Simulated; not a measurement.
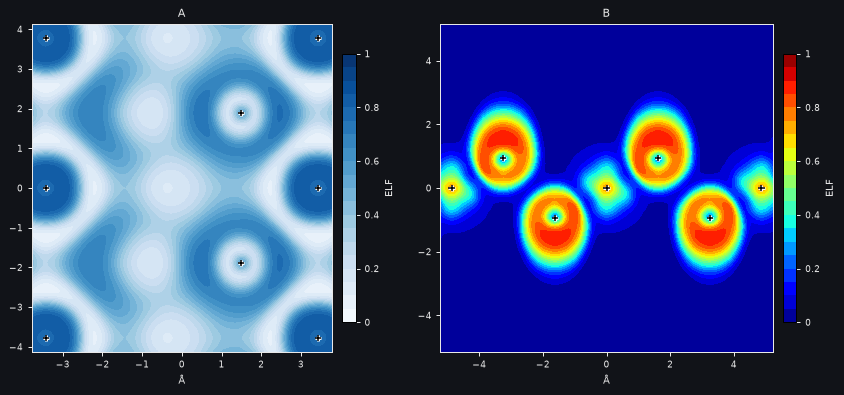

The ELF of 2 systems, each on a plane through atoms (crosses mark nuclei in the plane).

These are results of DFT r2SCAN, scalar-relativistic, plane waves, PAW, not measurements.

System 1: NiO2 (slab), the (110) plane of the calculation cell, a cut from vacuum to vacuum. Not relaxed (largest force component 0.4 eV/Å); computed without spin polarisation.

```cif
data_structure
_symmetry_space_group_name_H-M 'P 1'
_symmetry_Int_Tables_number 1
_cell_length_a 2.8110
_cell_length_b 2.8110
_cell_length_c 32.0000
_cell_angle_alpha 90.000
_cell_angle_beta 90.000
_cell_angle_gamma 120.000
_cell_volume 218.98
loop_
_atom_site_label
_atom_site_type_symbol
_atom_site_fract_x
_atom_site_fract_y
_atom_site_fract_z
_atom_site_occupancy
Ni1 Ni 0.00000 0.00000 0.50000 1
O1 O 0.33333 0.66667 0.52955 1
O2 O 0.66667 0.33333 0.47045 1
```

System 2: HfSi, the (001) plane of the conventional cell. Space group Pnma.

```
CELL_PARAMETERS angstrom
6.86284 0.00000 0.00000
0.00000 3.77516 0.00000
0.00000 0.00000 5.22504
ATOMIC_POSITIONS crystal
Hf 0.17561 0.25000 0.12613
Hf 0.32439 0.75000 0.62613
Hf 0.67561 0.25000 0.37387
Hf 0.82439 0.75000 0.87387
Si 0.04286 0.25000 0.63906
Si 0.45714 0.75000 0.13906
Si 0.54286 0.25000 0.86094
Si 0.95714 0.75000 0.36094
```

**Which map belongs to which system?**

Panel A is system 2, HfSi: the plane holds Hf and Si. Hf–Si (2.70 Å): the ELF peaks at about 0.70 in the valence shell of Si, 0.9 Å from its nucleus, and is about 0.30 at the midpoint. Panel B is system 1, NiO2: the plane holds Ni and O. Ni–O (1.88 Å): the ELF peaks at about 0.85 in the valence shell of O, 0.7 Å from its nucleus, and is about 0.30 at the midpoint.

Timing: of two timed runs behind this (r2SCAN single point; inputs of 3 to 8 atoms), the shorter took 15 s of wall time and the longer 85 s, on 2 threads of Intel Xeon Platinum 8488C (Sapphire Rapids). Launch command: `dft run input.yaml --threads 2 --pin off --max-ram 5120MiB --backend cpu --events-out ev --progress --plain --runs-dir out`. The hosts were shared with other jobs. The program was a development build.
